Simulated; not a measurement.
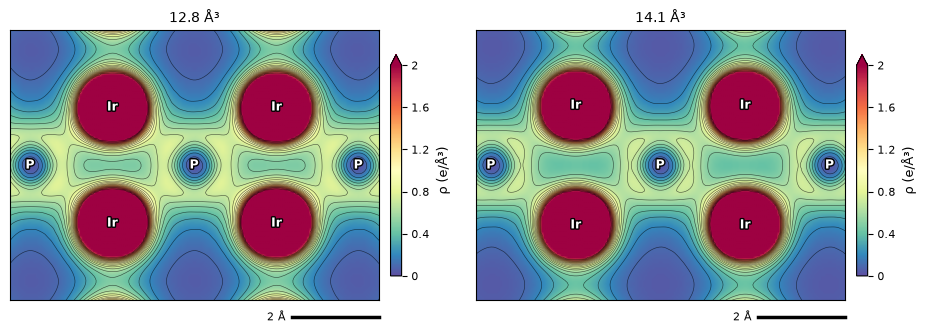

PIr$_{2}$. The valence electron density of cells scaled evenly to different volumes (given per atom above each panel), on the (011̄) plane of each (indices in the axes of the cell below), at one length scale and on one colour scale.

Computed without spin polarisation.

Level of theory: DFT PBEsol, scalar-relativistic, plane waves, PAW.

The density is the valence pseudo-density of a PAW calculation; it isn't the true density close to the nuclei.

The largest cell:

```yaml
crystal:
  lattice:
    - [0.00000, 2.76634, 2.76634]
    - [2.76634, 0.00000, 2.76634]
    - [2.76634, 2.76634, 0.00000]
  atoms:
    - { symbol: P, position: [0.00000, 0.00000, 0.00000] }
    - { symbol: Ir, position: [0.25000, 0.25000, 0.25000] }
    - { symbol: Ir, position: [0.75000, 0.75000, 0.75000] }
```

| volume (Å³/atom) | P–Ir contact in the plane (Å) | ρ at its midpoint (e/Å³) | pressure (GPa) | 
| --- | --- | --- | --- |
| 12.84 | 2.322 | 0.770 | 36.2 | 
| 13.27 | 2.347 | ? | ? | 
| 14.11 | 2.396 | 0.673 | 0.0 | 

### What values belong in the row with question marks?

Over the known rows ln ρ falls by 1.82 per Å of P–Ir distance (the line through the two), which gives 0.736 e/Å³ at 2.347 Å; the calculation gives 0.738 e/Å³. For the pressure, a straight line in volume between the neighbouring rows gives 23.9 GPa; the calculation gives 22.0, lower because pressure rises ever faster on compression.

Cost: 3 timed runs behind this (PBEsol single point; inputs of 3 atoms) took 6.5 to 38 s of wall time each, on one thread of Arm Neoverse V2. Launch command: `dft run input.yaml --threads 1 --pin off --max-ram 2560MiB --backend cpu --events-out ev --progress --plain --runs-dir out`. The hosts were shared, and the program was a development build.
